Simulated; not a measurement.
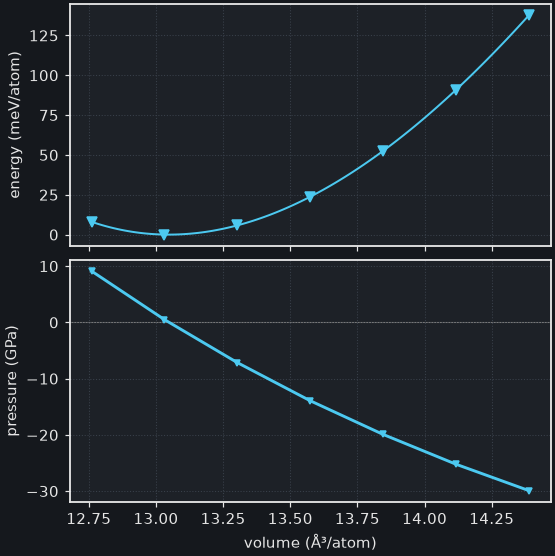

Calculation: plane-wave DFT, no spin polarisation; energies at scaled volumes of the given cell, shape and fractions fixed, counted from the fit's minimum, third-order Birch-Murnaghan fit. Level: HISS.

k mesh 6×6×3; occupations Fermi–Dirac; smearing width 0.05 eV; potentials built-in PAW; wave cutoff 420 eV; density cutoff 1680 eV.

Starting cell:
```
CELL_PARAMETERS angstrom
2.70580 0.00000 0.00000
-1.35290 2.34329 0.00000
0.00000 0.00000 4.28190
ATOMIC_POSITIONS crystal
Ru 0.66667 0.33333 0.75000
Ru 0.33333 0.66667 0.25000
```

Figure. Energy and pressure against volume for Ru, space group P6_3/mmc (No. 194).

A third-order Birch–Murnaghan fit gives V0 = 13.05 Å³/atom, B0 = 388 GPa and B′ = 4.8. The energy is 8 meV/atom at volume 12.76 Å³/atom and 138 meV/atom at 14.39 Å³/atom; the lowest computed point is at volume 13.03 Å³/atom (0 meV/atom). The pressure falls from 9.12 GPa at volume 12.76 Å³/atom to −29.92 GPa at 14.39 Å³/atom, and changes sign near 13.05 Å³/atom.

Note: coarse k mesh; the atomic fractions, and in a volume scan the shape, are frozen while scaling, which makes layered, chain and framework solids too stiff.

The HISS equation of state behind this (2 atoms in its input) needed 73 s of wall time on 2 threads of Arm Neoverse V1. The host was shared, and the program was a development build.
